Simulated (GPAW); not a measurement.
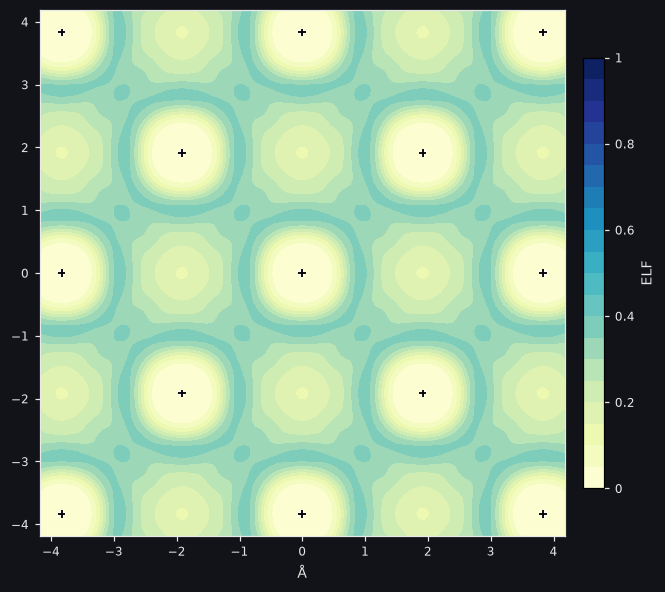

The ELF on a plane through atoms (crosses mark nuclei in the plane).

Computed with Kohn-Sham DFT of a periodic cell, PBE, GPAW PAW data sets (gpaw-data 1.2.1) in GPAW 26.7.0.

Candidates:
A. Cs, a = 6.26 Å, b = 6.26 Å, c = 6.26 Å, α = 90.00°, β = 90.00°, γ = 90.00°. Space group Im-3m; a structure from a database of computed crystals, not necessarily the ambient phase.
B. LiBr, a = 5.50 Å, b = 5.50 Å, c = 5.50 Å, α = 90.00°, β = 90.00°, γ = 90.00°. Space group Fm-3m.
C. Ir, a = 3.83 Å, b = 3.83 Å, c = 3.83 Å, α = 90.00°, β = 90.00°, γ = 90.00°. Space group Fm-3m; computed pressure about 10 GPa in this cell.

Which candidate gave the map?

Candidate C: Ir on the (100) plane of the conventional cell, which holds Ir. Ir–Ir (2.71 Å): the ELF is about 0.35 at the midpoint.

Run times: 3 timed runs behind this (PBE single point) took 11 to 14 s of wall time each, on one thread of various AMD EPYC, Arm Neoverse and Intel Xeon processors. The hosts were shared with other jobs.
